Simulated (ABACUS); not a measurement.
# Energy of ZrB along an even scaling of the cell

System: ZrB (2 atoms in the cell).
Method: Kohn-Sham DFT of a periodic cell, PBE, PseudoDojo NC SR 0.4.1 PBE standard, no spin polarisation (ABACUS 3.10.1).

The 7 runs differ only in the geometry, by an even scaling of the cell at fixed fractional positions. The structure derives from an entry of the Crystallography Open Database.

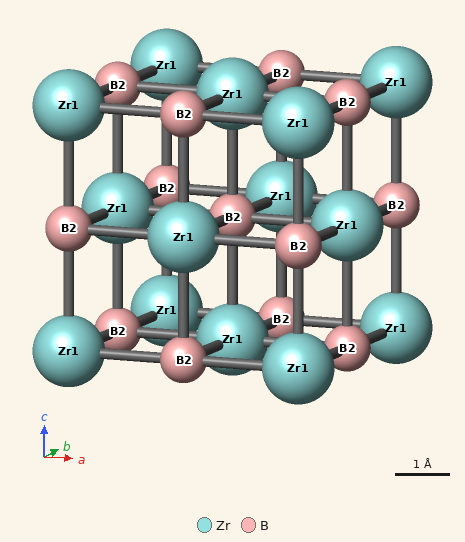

Figure 1. The structure of run 4 (ball-and-stick view of the cell 4 times as large as that of the calculation, set on its symmetry axes, seen slightly off an axis; atoms are numbered from 1 in the order of the input).

**The input of run 4**
```
INPUT_PARAMETERS
suffix              ZrB
calculation         scf
basis_type          pw
pseudo_dir          ./
symmetry            1
dft_functional      pbe
ecutwfc             76
pseudo_rcut         10
nspin               1
nbands              12
ks_solver           dav
smearing_method     fd
smearing_sigma      0.00367493
scf_thr             1e-08
scf_nmax            100
mixing_type         broyden
mixing_beta         0.7
cal_force           1
cal_stress          1
kpar                4
```

**File STRU of run 4**
```
ATOMIC_SPECIES
Zr 91.2240 Zr.upf
B 10.8100 B.upf

LATTICE_CONSTANT
1.8897261246

LATTICE_VECTORS
0.0000000000 2.3250000000 2.3250000000
2.3250000000 0.0000000000 2.3250000000
2.3250000000 2.3250000000 0.0000000000

ATOMIC_POSITIONS
Direct

Zr
0.0
1
0.0000000000 0.0000000000 0.0000000000 1 1 1

B
0.0
1
0.5000000000 0.5000000000 0.5000000000 1 1 1
```

**File KPT of run 4**
```
K_POINTS
0
Gamma
10 10 10 0 0 0
```

Command:
```bash
OMP_NUM_THREADS=1 mpirun -np 4 abacus > log
```

Run 6 differs from it as follows:
```diff
-0.0000000000 2.3250000000 2.3250000000
-2.3250000000 0.0000000000 2.3250000000
-2.3250000000 2.3250000000 0.0000000000
+0.0000000000 2.3555956139 2.3555956139
+2.3555956139 0.0000000000 2.3555956139
+2.3555956139 2.3555956139 0.0000000000
```

**Results, with one run withheld**

| run | volume per atom (Å³) | free energy per atom, from the lowest run given (meV) | pressure (GPa) |
| --- | --- | --- | --- |
| 1 | 11.814 | 333.00 | 53.98 |
| 2 | 12.065 | 253.83 | 46.98 |
| 3 | 12.317 | 185.21 | 40.53 |
| 4 | 12.568 | 126.28 | 34.61 |
| 5 | 12.819 | 76.25 | 29.19 |
| 6 | 13.071 | ? | ? |
| 7 | 13.322 | 0.00 | 19.65 |

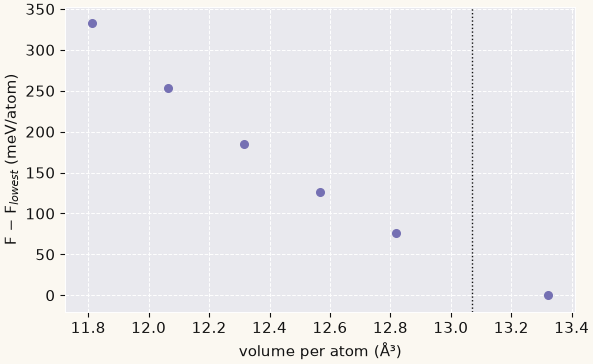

Figure 2. Free energy per atom of the runs given; the dotted line marks run 6.

Fit the runs given and predict run 6.

A cubic polynomial in V^(−2/3) (the Birch–Murnaghan form), fitted to the 6 runs given, misses them by at most 0.09 meV per atom. With x = V^(−2/3) − 0.18598 Å⁻², it reads F = 148.59 + 23189 x + 5.7943e+05 x² − 5.9936e+05 x³ (meV per atom). At run 6 it gives 34.30 meV per atom, and the run itself gives 34.38. The slope of the fit gives a pressure −dF/dV of 24.23 GPa there, and the run prints 24.21 GPa. The fit has no minimum inside this range.

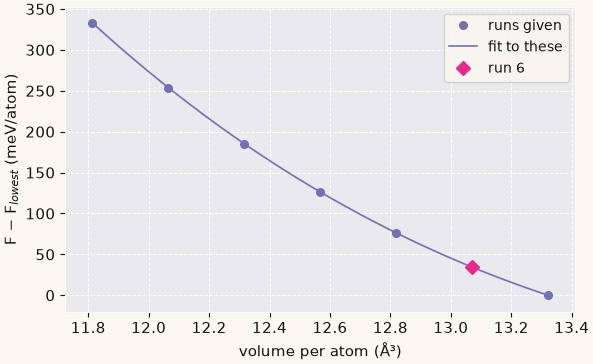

Figure 3. The fit and the withheld run.

**Some lines of the output (run 6)**
```
[...]
                          Volume (Bohr^3) = 176.412
                             Volume (A^3) = 26.1416
 E_Fermi        1.0146219401         13.8046397011
 E_Fermi        1.0373599229         14.1140058279
 E_Fermi        1.0317821194         14.0381159189
 E_Fermi        1.0311294759         14.0292362481
 E_Fermi        1.0311686273         14.0297689297
 E_KS(sigma->0) -107.1637270657      -1458.0373070106
 E_Fermi        1.0311552398         14.0295867843
 final etot is -1458.0421162 eV
 EFERMI = 14.029586784 eV
 TOTAL-PRESSURE: 242.128495 KBAR
 !FINAL_ETOT_IS -1458.0421161774838765 eV
```

Timing: 7 timed runs behind this (PBE equation of state; inputs of 2 atoms) took 4.6 to 6 s of wall time each (median 5.4 s), on 4 MPI ranks of Intel Xeon 6975P-C (Granite Rapids). The hosts were shared, so the times are rough.
